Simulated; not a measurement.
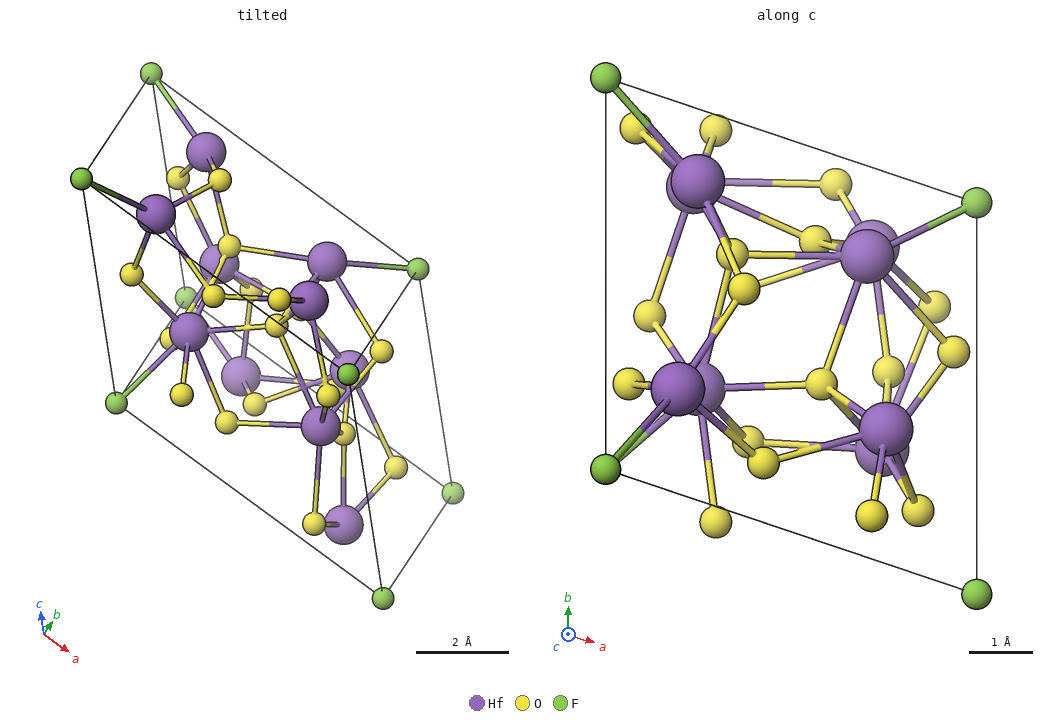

The crystal in a ball-and-stick representation, seen slightly off an axis and along the c axis. The frame is the simulation cell; atoms at its boundary are shown with their periodic copies. Cell: a = 7.209 Å, b = 7.209 Å, c = 7.327 Å, α = 119.46°, β = 119.46°, γ = 90.00°.

Description:

Formula: Hf₈O₁₆F. Symmetry: P1 (translations only). In the cell are 8 Hf, 16 O, 1 F, which makes 1 formula unit.

Origin of the cell: a structure listed in the Materials Project, repeated into a supercell with a point defect put in. The atoms were relaxed in a fixed cell with DFT PBE, scalar-relativistic, plane waves, PAW.

Cost: the PBE relaxation behind this (25 atoms in its input) needed 2.4 min on 4 threads of AMD EPYC 9R45 (Zen 5), with a peak memory of 1.7 GiB. The host was shared with other jobs. The program was a development build.
